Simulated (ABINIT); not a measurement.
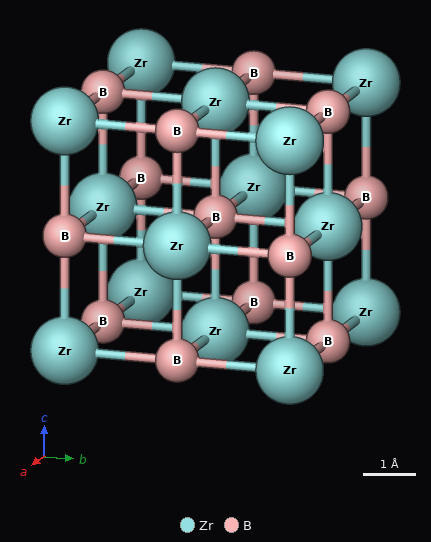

*The structure as given in the input (ball-and-stick view of the cell 4 times as large as that of the calculation, set on its symmetry axes, seen slightly off an axis). An atom can appear more than once, as a periodic image.*

Near neighbours in the periodic cell (some may lie outside the picture): Zr has 6 B at 2.33 Å; B has 6 Zr at 2.33 Å.

## Geometry relaxation, with input and output: ZrB (part 1 of 3)

ZrB (Fm-3m, 2 atoms in the cell), computed with Kohn-Sham DFT of a periodic cell, PBE, JTH PAW PBE v2.0, no spin polarisation (ABINIT 10.8.3).

The structure derives from an entry of the Crystallography Open Database.

The input:
```
# Pseudopotentials
pp_dirpath "./"
pseudos "Zr.GGA_PBE-JTH.xml, B.GGA_PBE-JTH.xml"

# Structure
acell 3*1.0 Angstrom
rprim
     0.0000000000     2.3250000000     2.3250000000
     2.3250000000     0.0000000000     2.3250000000
     2.3250000000     2.3250000000     0.0000000000
ntypat 2
znucl 40 5
natom 2
typat 1 2
xred
     0.0000000000     0.0000000000     0.0000000000
     0.5000000000     0.5000000000     0.5000000000
chkprim 0
chksymtnons 0
tolsym 1.0e-6

# Plane-wave basis
ecut 17.0
pawecutdg 34.0
pawxcdev 0

# k points
kptopt 1
ngkpt 10 10 10
nshiftk 1
shiftk 0.0 0.0 0.0

# Exchange and correlation
ixc 11

# Bands and occupations
nband 12
occopt 3
tsmear 0.00183747

# SCF cycle
nstep 100
tolvrs 1.0e-9

# Output
iomode 3
prtwf 0
prtden 0
prteig 0
prtebands 0

# Relaxation
ionmov 2
ntime 60
tolmxf 0.0002
optcell 2
dilatmx 1.08
ecutsm 0.5
```

Hardware: 1 thread of Intel Xeon (Granite Rapids), 32 GiB of memory available, shared host.

Command:
```bash
abinit run.abi > log 2>&1
```

Output:
```
.Version 10.8.3 of ABINIT
 Symmetries : space group Fm -3 m (#225); Bravais cF (face-center cubic)
================================================================================
 Values of the parameters that define the memory need of the present run
     intxc =       0    ionmov =       2      iscf =      17    lmnmax =      18
     lnmax =       6     mgfft =      27  mpssoang =       3    mqgrid =    3001
     natom =       2  nloc_mem =       2    nspden =       1   nspinor =       1
    nsppol =       1      nsym =      48    n1xccc =       1    ntypat =       2
    occopt =       3   xclevel =       2
       mpw =         728          nfft =       19683          nkpt =          47
 PAW method is used; the additional fine FFT grid is defined by:
   mgfftf=        36    nfftf =     46656
================================================================================
================================================================================

--------------------------------------------------------------------------------
------------- Echo of variables that govern the present computation ------------
--------------------------------------------------------------------------------
 -outvars: echo values of preprocessed input variables --------
            acell      1.8897261259E+00  1.8897261259E+00  1.8897261259E+00 Bohr
              amu      9.12240000E+01  1.08110000E+01
          chkprim           0
      chksymtnons           0
          dilatmx      1.08000000E+00
             ecut      1.70000000E+01 Hartree
           ecutsm      5.00000000E-01 Hartree
           ionmov           2
              ixc          11
         kptrlatt       10    0    0      0   10    0      0    0   10
          kptrlen      6.21350744E+01
            natom           2
            nband          12
            ngfft          27      27      27
          ngfftdg          36      36      36
             nkpt          47
            nstep         100
             nsym          48
            ntime          60
           ntypat           2
           occopt           3
          optcell           2
        pawecutdg      3.40000000E+01 Hartree
         pawxcdev           0
           prtden           0
        prtebands           0
           prteig           0
            prtwf           0
            rprim      0.0000000000E+00  2.3250000000E+00  2.3250000000E+00
                       2.3250000000E+00  0.0000000000E+00  2.3250000000E+00
                       2.3250000000E+00  2.3250000000E+00  0.0000000000E+00
          spgroup         225
           tolmxf      2.00000000E-04
           tolsym      1.00000000E-06
           tolvrs      1.00000000E-09
           tsmear      1.83747000E-03 Hartree
            typat      1  2
           useylm           1
           xangst      0.0000000000E+00  0.0000000000E+00  0.0000000000E+00
                       2.3250000000E+00  2.3250000000E+00  2.3250000000E+00
            xcart      0.0000000000E+00  0.0000000000E+00  0.0000000000E+00
                       4.3936132427E+00  4.3936132427E+00  4.3936132427E+00
             xred      0.0000000000E+00  0.0000000000E+00  0.0000000000E+00
                       5.0000000000E-01  5.0000000000E-01  5.0000000000E-01
            znucl       40.00000    5.00000

================================================================================

 chkinp: Checking input parameters for consistency.

================================================================================
== DATASET  1 ==================================================================

--- !DatasetInfo
iteration_state: {dtset: 1, }
dimensions: {natom: 2, nkpt: 47, mband: 12, nsppol: 1, nspinor: 1, nspden: 1, mpw: 728, }
cutoff_energies: {ecut:  17.0, pawecutdg:  34.0, }
electrons: {nelect:   1.50000000E+01, charge:   0.00000000E+00, occopt:   3.00000000E+00, tsmear:   1.83747000E-03, }
meta: {optdriver: 0, ionmov: 2, optcell: 2, iscf: 17, paral_kgb: 0, }
...

 Exchange-correlation functional for the present dataset will be:
  GGA: Perdew-Burke-Ernzerhof functional - ixc=11
  J.P.Perdew, K.Burke, M.Ernzerhof, PRL 77, 3865 (1996)

 Real(R)+Recip(G) space primitive vectors, cartesian coordinates (Bohr,Bohr^-1):
 R(1)=  0.0000000  4.3936132  4.3936132  G(1)= -0.1138016  0.1138016  0.1138016
 R(2)=  4.3936132  0.0000000  4.3936132  G(2)=  0.1138016 -0.1138016  0.1138016
 R(3)=  4.3936132  4.3936132  0.0000000  G(3)=  0.1138016  0.1138016 -0.1138016
 Unit cell volume ucvol=  1.6962719E+02 bohr^3
 Angles (23,13,12)=  6.00000000E+01  6.00000000E+01  6.00000000E+01 degrees

 Coarse grid specifications (used for wave-functions):

 getcut: wavevector=  0.0000  0.0000  0.0000  ngfft=  27  27  27
         ecut(hartree)=     19.829   => boxcut(ratio)=   2.09057

 Fine grid specifications (used for densities):

 getcut: wavevector=  0.0000  0.0000  0.0000  ngfft=  36  36  36
         ecut(hartree)=     39.658   => boxcut(ratio)=   2.04380

--- Pseudopotential description ------------------------------------------------
- pspini: atom type   1  psp file is ./Zr.GGA_PBE-JTH.xml
 Pseudopotential format is: paw10
 basis_size (lnmax)=  6 (lmn_size= 18), orbitals=   0   0   1   1   2   2
 Spheres core radius: rc_sph= 2.22030268
 Shapefunction is BESSEL type: shapef(r,l)=aa(1,l)*jl(q(1,l)*r)+aa(2,l)*jl(q(2,l)*r)
 Radius for shape functions =  2.22030268
 Compensation charge density is not taken into account in XC energy/potential

- pspini: atom type   2  psp file is ./B.GGA_PBE-JTH.xml
 Pseudopotential format is: paw10
 basis_size (lnmax)=  4 (lmn_size=  8), orbitals=   0   0   1   1
 Spheres core radius: rc_sph= 1.70616958
 Shapefunction is SIN type: shapef(r)=[sin(pi*r/rshp)/(pi*r/rshp)]**2
 Radius for shape functions =  1.40269776
 Compensation charge density is not taken into account in XC energy/potential

   2.96918609E+02                                ecore*ucvol(ha*bohr**3)
--------------------------------------------------------------------------------

================================================================================

=== [ionmov= 2] Broyden-Fletcher-Goldfarb-Shanno method (forces)
================================================================================

--- Iteration: ( 1/60) Internal Cycle: (1/1)
--------------------------------------------------------------------------------

---SELF-CONSISTENT-FIELD CONVERGENCE--------------------------------------------

--- !BeginCycle
iteration_state: {dtset: 1, itime: 1, icycle: 1, }
solver: {iscf: 17, nstep: 100, nline: 4, wfoptalg: 10, }
tolerances: {tolvrs: 1.00E-09, }
...

     iter   Etot(hartree)      deltaE(h)  residm     nres2
 ETOT  1  -50.344622916117    -5.034E+01 3.174E-01 1.357E+01
 ETOT  2  -50.385790308160    -4.117E-02 7.708E-03 1.125E+00
 ETOT  3  -50.385495961693     2.943E-04 5.681E-03 2.004E-01
 ETOT  4  -50.385563714207    -6.775E-05 1.457E-03 2.724E-03
 ETOT  5  -50.385566783796    -3.070E-06 6.890E-04 2.669E-04
 ETOT  6  -50.385567157138    -3.733E-07 5.711E-04 5.143E-06
 ETOT  7  -50.385567136946     2.019E-08 4.875E-04 5.384E-08
 ETOT  8  -50.385567137378    -4.320E-10 3.213E-04 4.031E-09
 ETOT  9  -50.385567137380    -1.705E-12 2.340E-04 1.609E-09
 ETOT 10  -50.385567137378     1.748E-12 1.392E-04 1.130E-11

 At SCF step   10       nres2   =  1.13E-11 < tolvrs=  1.00E-09 =>converged.

 Cartesian components of stress tensor (hartree/bohr^3)
  sigma(1 1)= -1.17616000E-03  sigma(3 2)=  0.00000000E+00
  sigma(2 2)= -1.17616000E-03  sigma(3 1)=  0.00000000E+00
  sigma(3 3)= -1.17616000E-03  sigma(2 1)=  0.00000000E+00

--- !ResultsGS
iteration_state: {dtset: 1, itime: 1, icycle: 1, }
comment   : Summary of ground state results
lattice_vectors:
- [  0.0000000,   4.3936132,   4.3936132, ]
- [  4.3936132,   0.0000000,   4.3936132, ]
- [  4.3936132,   4.3936132,   0.0000000, ]
lattice_lengths: [   6.21351,    6.21351,    6.21351, ]
lattice_angles: [ 60.000,  60.000,  60.000, ] # degrees, (23, 13, 12)
lattice_volume:   1.6962719E+02
convergence: {deltae:  1.748E-12, res2:  1.130E-11, residm:  1.392E-04, diffor: null, }
etotal    :  -5.03855671E+01
entropy   :   0.00000000E+00
fermie    :   4.12875171E-01
cartesian_stress_tensor: # hartree/bohr^3
- [ -1.17616000E-03,   0.00000000E+00,   0.00000000E+00, ]
- [  0.00000000E+00,  -1.17616000E-03,   0.00000000E+00, ]
- [  0.00000000E+00,   0.00000000E+00,  -1.17616000E-03, ]
pressure_GPa:   3.4604E+01
xred      :
- [  0.0000E+00,   0.0000E+00,   0.0000E+00, Zr]
- [  5.0000E-01,   5.0000E-01,   5.0000E-01,  B]
cartesian_forces: # hartree/bohr
- [ -0.00000000E+00,  -0.00000000E+00,  -0.00000000E+00, ]
- [ -0.00000000E+00,  -0.00000000E+00,  -0.00000000E+00, ]
force_length_stats: {min:   0.00000000E+00, max:   0.00000000E+00, mean:   0.00000000E+00, }
...

 Integrated electronic density in atomic spheres:
 ------------------------------------------------
 Atom  Sphere_radius  Integrated_density
    1        2.22030          9.20040319
    2        1.70617          1.81208533

---OUTPUT-----------------------------------------------------------------------

 Cartesian coordinates (xcart) [bohr]
  0.00000000000000E+00  0.00000000000000E+00  0.00000000000000E+00
  4.39361324273559E+00  4.39361324273559E+00  4.39361324273559E+00
 Reduced coordinates (xred)
  0.00000000000000E+00  0.00000000000000E+00  0.00000000000000E+00
  5.00000000000000E-01  5.00000000000000E-01  5.00000000000000E-01
 Cartesian forces (fcart) [Ha/bohr]; max,rms= 0.00000E+00 0.00000E+00 (free atoms)
 -0.00000000000000E+00 -0.00000000000000E+00 -0.00000000000000E+00
 -0.00000000000000E+00 -0.00000000000000E+00 -0.00000000000000E+00
 Gradient of E wrt nuclear positions in reduced coordinates (gred)
  0.00000000000000E+00  0.00000000000000E+00  0.00000000000000E+00
  0.00000000000000E+00  0.00000000000000E+00  0.00000000000000E+00
 Scale of Primitive Cell (acell) [bohr]
  1.88972612590778E+00  1.88972612590778E+00  1.88972612590778E+00
 Real space primitive translations (rprimd) [bohr]
  0.00000000000000E+00  4.39361324273559E+00  4.39361324273559E+00
  4.39361324273559E+00  0.00000000000000E+00  4.39361324273559E+00
  4.39361324273559E+00  4.39361324273559E+00  0.00000000000000E+00
 Unitary Cell Volume (ucvol) [Bohr^3]=  1.69627190628771E+02
 Angles (23,13,12)= [degrees]
  6.00000000000000E+01  6.00000000000000E+01  6.00000000000000E+01
 Lengths [Bohr]
  6.21350743569871E+00  6.21350743569871E+00  6.21350743569871E+00
 Stress tensor in cartesian coordinates (strten) [Ha/bohr^3]
 -1.17615999869044E-03  0.00000000000000E+00  0.00000000000000E+00
  0.00000000000000E+00 -1.17615999869044E-03  0.00000000000000E+00
  0.00000000000000E+00  0.00000000000000E+00 -1.17615999869044E-03
 Total energy (etotal) [Ha]= -5.03855671373783E+01

--- Iteration: ( 2/60) Internal Cycle: (1/1)
--------------------------------------------------------------------------------

---SELF-CONSISTENT-FIELD CONVERGENCE--------------------------------------------

--- !BeginCycle
iteration_state: {dtset: 1, itime: 2, icycle: 1, }
solver: {iscf: 17, nstep: 100, nline: 4, wfoptalg: 10, }
tolerances: {tolvrs: 1.00E-09, }
...

     iter   Etot(hartree)      deltaE(h)  residm     nres2
 ETOT  1  -50.437538143111    -5.044E+01 4.827E-03 1.121E+01
 ETOT  2  -50.399263919457     3.827E-02 3.131E-04 6.272E-01
 ETOT  3  -50.399001354028     2.626E-04 9.983E-05 7.394E-02
 ETOT  4  -50.399014744418    -1.339E-05 7.759E-05 2.277E-03
 ETOT  5  -50.399013745659     9.988E-07 1.386E-05 6.094E-05
 ETOT  6  -50.399014043087    -2.974E-07 1.859E-05 9.860E-06
 ETOT  7  -50.399014027282     1.581E-08 8.836E-06 6.680E-07
 ETOT  8  -50.399014027409    -1.279E-10 1.029E-05 3.731E-09
 ETOT  9  -50.399014027460    -5.012E-11 1.446E-05 4.545E-10

 At SCF step    9       nres2   =  4.54E-10 < tolvrs=  1.00E-09 =>converged.

 Cartesian components of stress tensor (hartree/bohr^3)
  sigma(1 1)= -3.35284142E-04  sigma(3 2)=  0.00000000E+00
  sigma(2 2)= -3.35284142E-04  sigma(3 1)=  0.00000000E+00
  sigma(3 3)= -3.35284142E-04  sigma(2 1)=  0.00000000E+00

--- !ResultsGS
iteration_state: {dtset: 1, itime: 2, icycle: 1, }
comment   : Summary of ground state results
lattice_vectors:
- [  0.0000000,   4.5486410,   4.5486410, ]
- [  4.5486410,   0.0000000,   4.5486410, ]
- [  4.5486410,   4.5486410,   0.0000000, ]
lattice_lengths: [   6.43275,    6.43275,    6.43275, ]
lattice_angles: [ 60.000,  60.000,  60.000, ] # degrees, (23, 13, 12)
lattice_volume:   1.8822399E+02
convergence: {deltae: -5.012E-11, res2:  4.545E-10, residm:  1.446E-05, diffor: null, }
etotal    :  -5.03990140E+01
entropy   :   0.00000000E+00
fermie    :   3.66284363E-01
cartesian_stress_tensor: # hartree/bohr^3
- [ -3.35284142E-04,   0.00000000E+00,   0.00000000E+00, ]
- [  0.00000000E+00,  -3.35284142E-04,   0.00000000E+00, ]
- [  0.00000000E+00,   0.00000000E+00,  -3.35284142E-04, ]
pressure_GPa:   9.8644E+00
xred      :
- [  0.0000E+00,   0.0000E+00,   0.0000E+00, Zr]
- [  5.0000E-01,   5.0000E-01,   5.0000E-01,  B]
cartesian_forces: # hartree/bohr
- [ -0.00000000E+00,  -0.00000000E+00,  -0.00000000E+00, ]
- [ -0.00000000E+00,  -0.00000000E+00,  -0.00000000E+00, ]
force_length_stats: {min:   0.00000000E+00, max:   0.00000000E+00, mean:   0.00000000E+00, }
...

 Integrated electronic density in atomic spheres:
 ------------------------------------------------
 Atom  Sphere_radius  Integrated_density
    1        2.22030          9.08711676
    2        1.70617          1.74193168

---OUTPUT-----------------------------------------------------------------------

 Cartesian coordinates (xcart) [bohr]
  0.00000000000000E+00  0.00000000000000E+00  0.00000000000000E+00
  4.54864100711026E+00  4.54864100711026E+00  4.54864100711026E+00
 Reduced coordinates (xred)
  0.00000000000000E+00  0.00000000000000E+00  0.00000000000000E+00
  5.00000000000000E-01  5.00000000000000E-01  5.00000000000000E-01
 Cartesian forces (fcart) [Ha/bohr]; max,rms= 0.00000E+00 0.00000E+00 (free atoms)
 -0.00000000000000E+00 -0.00000000000000E+00 -0.00000000000000E+00
 -0.00000000000000E+00 -0.00000000000000E+00 -0.00000000000000E+00
 Gradient of E wrt nuclear positions in reduced coordinates (gred)
  0.00000000000000E+00  0.00000000000000E+00  0.00000000000000E+00
  0.00000000000000E+00  0.00000000000000E+00  0.00000000000000E+00
 Scale of Primitive Cell (acell) [bohr]
  6.43274980262174E+00  6.43274980262174E+00  6.43274980262174E+00
 Real space primitive translations (rprimd) [bohr]
  0.00000000000000E+00  4.54864100711026E+00  4.54864100711026E+00
  4.54864100711026E+00  0.00000000000000E+00  4.54864100711026E+00
  4.54864100711026E+00  4.54864100711026E+00  0.00000000000000E+00
 Unitary Cell Volume (ucvol) [Bohr^3]=  1.88223993112505E+02
 Angles (23,13,12)= [degrees]
  6.00000000000000E+01  6.00000000000000E+01  6.00000000000000E+01
 Lengths [Bohr]
  6.43274980262174E+00  6.43274980262174E+00  6.43274980262174E+00
 Stress tensor in cartesian coordinates (strten) [Ha/bohr^3]
 -3.35284141661923E-04  0.00000000000000E+00  0.00000000000000E+00
  0.00000000000000E+00 -3.35284141661922E-04  0.00000000000000E+00
  0.00000000000000E+00  0.00000000000000E+00 -3.35284141661923E-04
 Total energy (etotal) [Ha]= -5.03990140274596E+01

 Difference of energy with previous step (new-old):
           Absolute (Ha)=-1.34469E-02
           Relative     =-2.66844E-04

--- Iteration: ( 3/60) Internal Cycle: (1/1)
--------------------------------------------------------------------------------

---SELF-CONSISTENT-FIELD CONVERGENCE--------------------------------------------

--- !BeginCycle
iteration_state: {dtset: 1, itime: 3, icycle: 1, }
solver: {iscf: 17, nstep: 100, nline: 4, wfoptalg: 10, }
tolerances: {tolvrs: 1.00E-09, }
...

     iter   Etot(hartree)      deltaE(h)  residm     nres2
 ETOT  1  -50.409497149578    -5.041E+01 4.467E-05 2.287E+00
 ETOT  2  -50.400839240305     8.658E-03 4.425E-04 1.535E-01
 ETOT  3  -50.400694665566     1.446E-04 1.807E-04 1.455E-02
 ETOT  4  -50.400699124605    -4.459E-06 4.877E-06 8.266E-04
 ETOT  5  -50.400698899816     2.248E-07 3.739E-07 1.765E-05
 ETOT  6  -50.400698965392    -6.558E-08 4.831E-07 3.095E-06
 ETOT  7  -50.400698958564     6.828E-09 2.554E-07 1.247E-07
 ETOT  8  -50.400698958830    -2.659E-10 1.444E-07 1.438E-09
 ETOT  9  -50.400698958843    -1.308E-11 9.076E-08 1.265E-10

 At SCF step    9       nres2   =  1.26E-10 < tolvrs=  1.00E-09 =>converged.

 Cartesian components of stress tensor (hartree/bohr^3)
  sigma(1 1)= -4.77572349E-05  sigma(3 2)=  0.00000000E+00
  sigma(2 2)= -4.77572349E-05  sigma(3 1)=  0.00000000E+00
  sigma(3 3)= -4.77572349E-05  sigma(2 1)=  0.00000000E+00
```

Timing: the PBE cell relaxation behind this (2 atoms in its input) took 35 s (wall time) on one thread of Intel Xeon 6975P-C (Granite Rapids). The machine was shared with other jobs.
